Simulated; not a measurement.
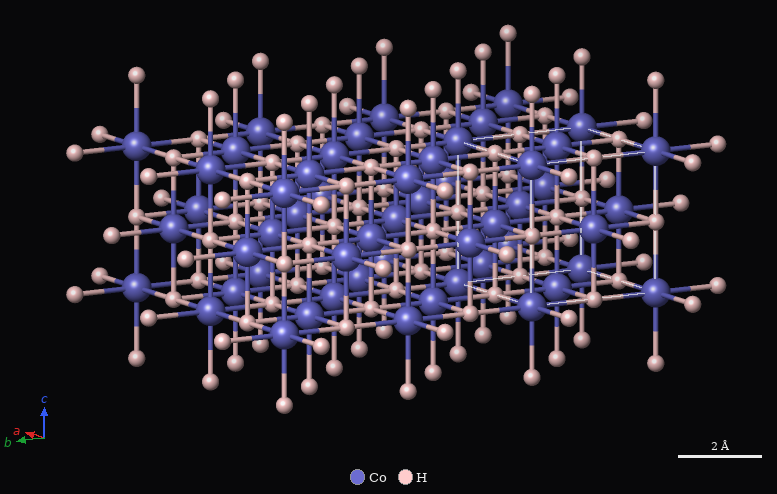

An orthographic ball-and-stick view of the structure, from a general direction. A block of 2×3×1 cells is shown, with one conventional unit cell in solid outline. A few atoms beyond the faces are included.

- Composition: CoH.
- Its lattice is face-centred cubic, its space group Fm-3m (No. 225).
- The structure is of the kind named rock salt (NaCl type).
- Cell content 4 Co, 4 H; Z = 4.
- Co sits among six H in an octahedral arrangement at about 1.8 Å. The neighbours of H are six Co in an octahedral arrangement at about 1.8 Å. Some metal-metal contacts may not be counted.
- The bonds build a three-dimensional framework.

The cell started as a structure listed in the Materials Project. The cell was then strained or its atoms displaced on purpose. A calculation with the program used it as input.

At this level of theory the cell isn't at rest (compressed, at 51 GPa), so its distances can differ from those at equilibrium, the more so the softer the solid.

Cost: the PBE single point behind this (2 atoms in its input) took 17 s on one thread (processor not recorded). The program was a development build.
